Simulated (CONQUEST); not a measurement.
## A series of single points on BiTeBr

System: BiTeBr (6 atoms in the cell).
Method: Kohn-Sham DFT of a periodic cell, PBEsol, PseudoDojo NC PBEsol, no spin polarisation (CONQUEST 1.3).

The 7 runs differ only in the geometry, by an even scaling of the cell at fixed fractional positions. The structure derives from a Materials Project entry.

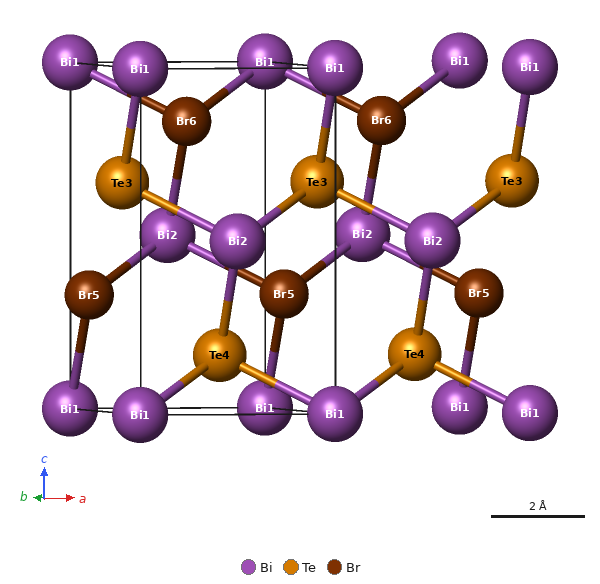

Figure 1. The structure of run 4 (ball-and-stick view of the cell of the calculation, repeated 2 × 1 × 1, seen at an oblique angle; atoms are numbered from 1 in the order of the input). An atom can appear more than once, as a periodic image.

### Input of run 4
```
IO.Title BiTeBr
IO.Coordinates coords.dat
IO.FractionalAtomicCoords T
IO.Iprint 2
IO.Iprint_init 1
General.NumberOfSpecies 3
General.PseudopotentialType hamann
AtomMove.TypeOfRun static
AtomMove.FullStress T
Grid.PointsAlongX 48
Grid.PointsAlongY 64
Grid.PointsAlongZ 72
DM.SolutionMethod diagon
Diag.MPMesh T
Diag.GammaCentred T
Diag.MPMeshX 6
Diag.MPMeshY 4
Diag.MPMeshZ 4
Diag.kT 0.00183747
minE.SCTolerance 1e-6
SC.MaxIters 100
IO.AtomChargeOutput T
%block ChemicalSpeciesLabel
1 208.980 Bi
2 127.600 Te
3 79.900 Br
%endblock
```

Command:
```bash
OMP_NUM_THREADS=1 Conquest
```

Lattice vectors (Å) and fractional positions of run 4:
```
   4.309625    0.000000    0.000000
   0.000000    6.807773    0.000000
   0.000000    0.000000    7.464490
Bi  0.000000  0.006148  0.000000
Bi  0.500000  0.006148  0.500000
Te  0.000000  0.260932  0.666667
Te  0.500000  0.260932  0.166667
Br  0.000000  0.732920  0.333333
Br  0.500000  0.732920  0.833333
```

Run 5 has the same physical settings and fractional positions; its lattice vectors (Å) are:
```
   4.338167    0.000000    0.000000
   0.000000    6.852859    0.000000
   0.000000    0.000000    7.513925
```

### Results, with one run withheld

```tsv
run	volume per atom (Å³)	free energy per atom, from the lowest run given (meV)	pressure (GPa)	gap on the mesh (eV)
1	34.310	10.43	2.21	1.29
2	35.040	2.86	1.11	1.28
3	35.770	0.00	0.15	1.28
4	36.500	1.35	−0.74	1.27
5	37.230	?	?	?
6	37.960	14.90	−2.18	1.26
7	38.690	26.26	−2.82	1.26
```

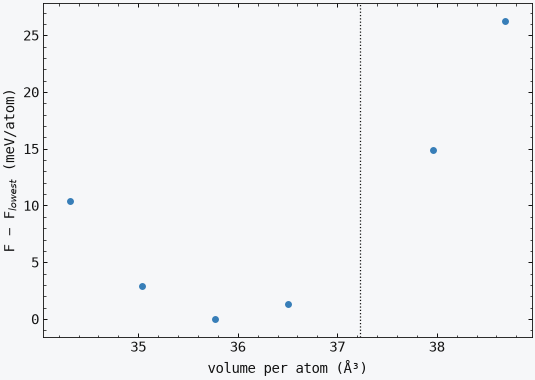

Figure 2. Free energy per atom of the runs given; the dotted line marks run 5.

Estimate the energy of run 5 from the others.

A cubic polynomial in V^(−2/3) (the Birch–Murnaghan form), fitted to the 6 runs given, misses them by at most 0.01 meV per atom. With x = V^(−2/3) − 0.09117 Å⁻², it reads F = 0.68263 − 1967.7 x + 1.3147e+06 x² + 5.8162e+06 x³ (meV per atom). At run 5 it gives 6.46 meV per atom, and the run itself gives 6.46. The slope of the fit gives a pressure −dF/dV of −1.50 GPa there, and the run prints −1.49 GPa. The fit has its minimum at 35.886 Å³ per atom, where V d²F/dV² gives 44.5 GPa. Cell shape and fractional positions are held, so this is the stiffness under even scaling; the relaxed bulk modulus wasn't computed and can be far lower in a crystal of layers, chains or molecules like this one.

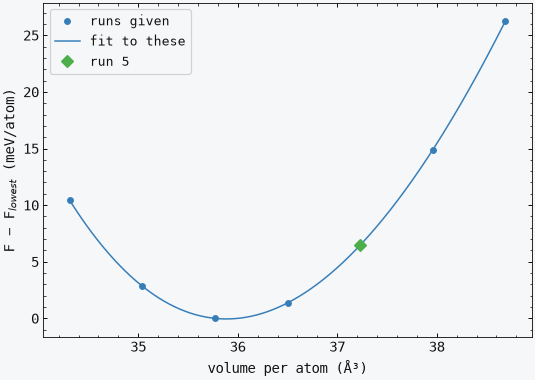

Figure 3. The fit and the withheld run.

### Some lines of the output (run 5)
```
[...]
          DFT Total Energy                 :      -404.640381619846380 Ha
          DFT Total Energy                 :      -404.682927469858782 Ha
          DFT Total Energy                 :      -404.685376660696249 Ha
          Free Energy (E-TS)               :      -404.688476433683888 Ha
          DFT Total Energy                 :      -404.688402428400479 Ha
          Free Energy (E-TS)               :      -404.688457017755127 Ha
          DFT Total Energy                 :      -404.688453851021450 Ha
          Free Energy (E-TS)               :      -404.688456080951369 Ha
          DFT Total Energy                 :      -404.688456014274664 Ha
          Free Energy (E-TS)               :      -404.688456075342913 Ha
          DFT Total Energy                 :      -404.688456035087995 Ha
      | Free Energy as E-TS      =      -404.688456075342913 Ha
      |* DFT total energy        =      -404.688456035087995 Ha
    force: Average pressure:     -1.49049221 GPa
```

Notes: Spin–orbit coupling is left out, which matters for Bi. With a small basis of atomic orbitals these values can differ much from converged plane-wave results.

Run times: 7 timed runs behind this (PBEsol equation of state) took 44 to 45 s of wall time each (median 44 s), on one thread of Intel Xeon 6975P-C (Granite Rapids). The hosts were shared with other jobs, which can slow a run.
